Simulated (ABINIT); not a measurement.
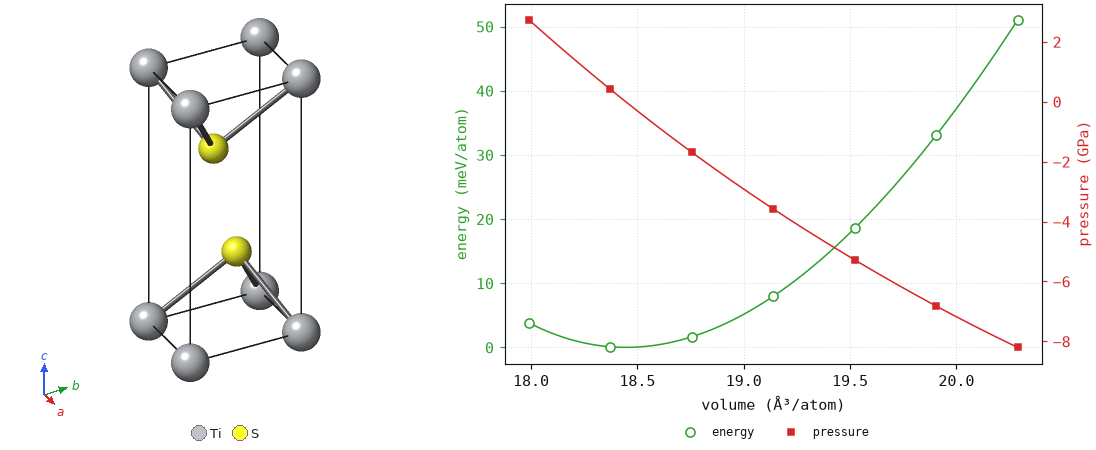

Calculation (ABINIT 10.8.3): plane-wave DFT, no spin polarisation; energies at scaled volumes of the given cell, shape and fractions fixed, counted from the fit's minimum, third-order Birch-Murnaghan fit. Level: PBEsol.

k mesh 9×9×5; occupations Fermi–Dirac; smearing width 0.05 eV; potentials PseudoDojo NC SR PBEsol v0.4.1 standard; wave cutoff 1143 eV.

Cell as given: a = 3.412 Å, b = 3.412 Å, c = 5.695 Å, α = 90.00°, β = 90.00°, γ = 120.00°; 3 atoms.

Energy and pressure against volume for TiS₂, space group P-3m1 (No. 164). The conventional cell is drawn beside the plot.

A third-order Birch–Murnaghan fit gives V0 = 18.45 Å³/atom, B0 = 104 GPa and B′ = 4.0. The energy is 3.81 meV/atom at volume 17.99 Å³/atom and 51.03 meV/atom at 20.29 Å³/atom; the lowest computed point is at volume 18.37 Å³/atom (0.09 meV/atom). The pressure falls from 2.73 GPa at volume 17.99 Å³/atom to −8.20 GPa at 20.29 Å³/atom, and changes sign near 18.45 Å³/atom.

Keep in mind: pressures at fixed basis lie under the slope of the energies; shape and atomic fractions are frozen while scaling, which makes layered, chain and framework solids too stiff.

Time and hardware: the PBEsol equation of state behind this (3 atoms in its input) needed 6.2 min on 4 MPI ranks of Arm Neoverse V1. Launch command: `mpirun --bind-to none -np 4 abinit run.abi > log 2>&1`. The host was shared, so the time is rough.
